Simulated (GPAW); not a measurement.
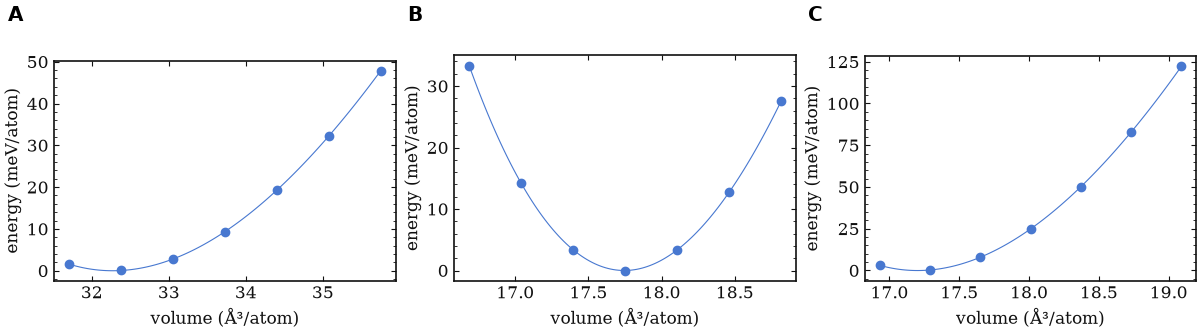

Each panel shows the energy against volume for one of these solids: MoS₂, R-3m (No. 166); Ta, Im-3m (No. 229); TePb, Fm-3m (No. 225).

Method: PAW DFT in plane waves, on a grid or in atomic orbitals, no spin polarisation; energies at scaled volumes of the given cell, shape and fractions fixed, counted from the fit's minimum, third-order Birch-Murnaghan fit (GPAW 26.7.0). Level: LDA.

### Match the panels to the solids.

A is TePb (energy from 0.06 meV/atom to 47.89 meV/atom, V0 32.27 Å³/atom, B0 49.4 GPa); B is MoS₂ (energy from 0.00 meV/atom to 33.31 meV/atom, V0 17.75 Å³/atom, B0 151 GPa); C is Ta (energy from 0 meV/atom to 122 meV/atom, V0 17.2 Å³/atom, B0 228 GPa).

For MoS₂, limits of the calculation: the atomic fractions, and in a volume scan the shape, are frozen while scaling, which makes layered, chain and framework solids too stiff.

For TePb, limits of the calculation: spin-orbit coupling left out, heavy elements.

Run times: 3 timed runs behind this (LDA equation of state) took 76 s to 12 min of wall time each, on one thread of Arm Neoverse V1 or Arm Neoverse V2. The hosts were shared, so the times are rough.
